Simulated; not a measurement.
The calculation's input:

```
crystal:
  lattice:
    - [0.0, 0.0, -6.3938254255]
    - [-3.881097461, -6.7222579915, 0.0]
    - [-3.881097461, 6.7222579915, 0.0]
  atoms:
    - { symbol: Ga, position: [0.5000496602, 0.1666666667, 0.8333333333] }
    - { symbol: Ga, position: [0.5000496602, 0.1666666667, 0.3333333333] }
    - { symbol: Ga, position: [0.5000496602, 0.6666666667, 0.8333333333] }
    - { symbol: Ga, position: [0.5000496602, 0.6666666667, 0.3333333333] }
    - { symbol: Ga, position: [4.96602e-05, 0.3333333333, 0.1666666667] }
    - { symbol: Ga, position: [4.96602e-05, 0.3333333333, 0.6666666667] }
    - { symbol: Ga, position: [4.96602e-05, 0.8333333333, 0.1666666667] }
    - { symbol: Ga, position: [4.96602e-05, 0.8333333333, 0.6666666667] }
    - { symbol: P, position: [0.1259503398, 0.1666666667, 0.8333333333] }
    - { symbol: P, position: [0.1259503398, 0.1666666667, 0.3333333333] }
    - { symbol: P, position: [0.1259503398, 0.6666666667, 0.8333333333] }
    - { symbol: P, position: [0.1259503398, 0.6666666667, 0.3333333333] }
    - { symbol: P, position: [0.6259503398, 0.3333333333, 0.1666666667] }
    - { symbol: P, position: [0.6259503398, 0.3333333333, 0.6666666667] }
    - { symbol: P, position: [0.6259503398, 0.8333333333, 0.1666666667] }
    - { symbol: P, position: [0.6259503398, 0.8333333333, 0.6666666667] }
basis:
  ecutwfc: 420
  xc_grid: 2
kpoints:
  mp_grid: { grid: [3, 3, 3], shift: [0.0, 0.0, 0.0] }
hamiltonian:
  xc: pbe
scf:
  occupations: { method: gaussian, width: 0.01 }
output:
  forces: true
  stress: true
  eigenvalues: true
  write_density: true
  write_potential: true
  elf: true
  volumetric_format: npy
```

Launched as:

```sh
dft run input.yaml --threads 4 --pin off --max-ram 10240MiB --backend cpu --events-out ev --progress --plain --runs-dir out
```

Space group P6₃mc; a structure from a database of computed crystals, not necessarily the ambient phase.

All numbers below come from an electronic-structure code, DFT PBE, scalar-relativistic, plane waves, PAW.

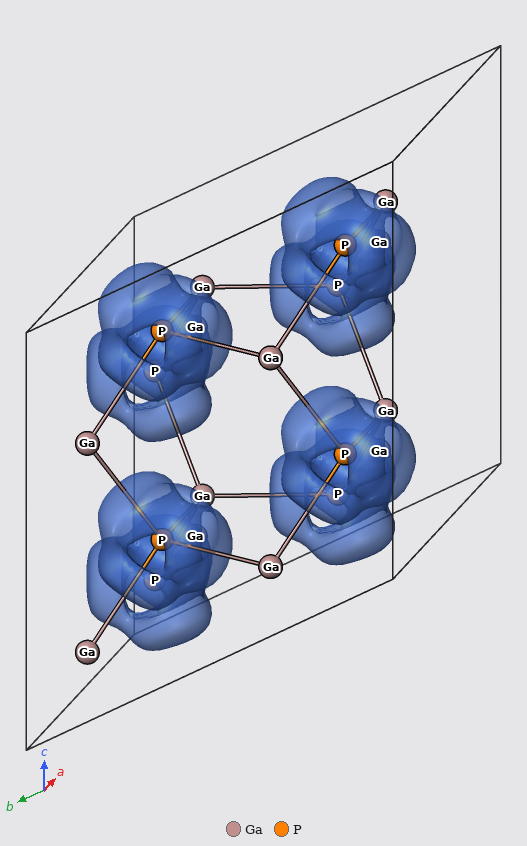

GaP. Isosurface of the ELF at 0.75 (blue), seen at an oblique angle. Core shells and regions of very low density are left out. Sticks mark near contacts.

**Describe the localisation domains.**

At this value the surface marks out eight regions on P in which the atom's valence shell and bonds are merged, counted in one cell of 16 atoms. Regions shared between cells count once. Along the contacts the grid gives the following. Ga–P (2.38 Å): the ELF peaks at about 0.90 in the valence shell of P, 0.8 Å from its nucleus, and is about 0.75 at the midpoint.

Timing: a run of the PBE single point behind this (16 atoms in its input) took 6.8 s (wall time) on 4 threads of Arm Neoverse V1, with a peak memory of 0.88 GiB. The host was shared, so the time is rough. The program was a development build.
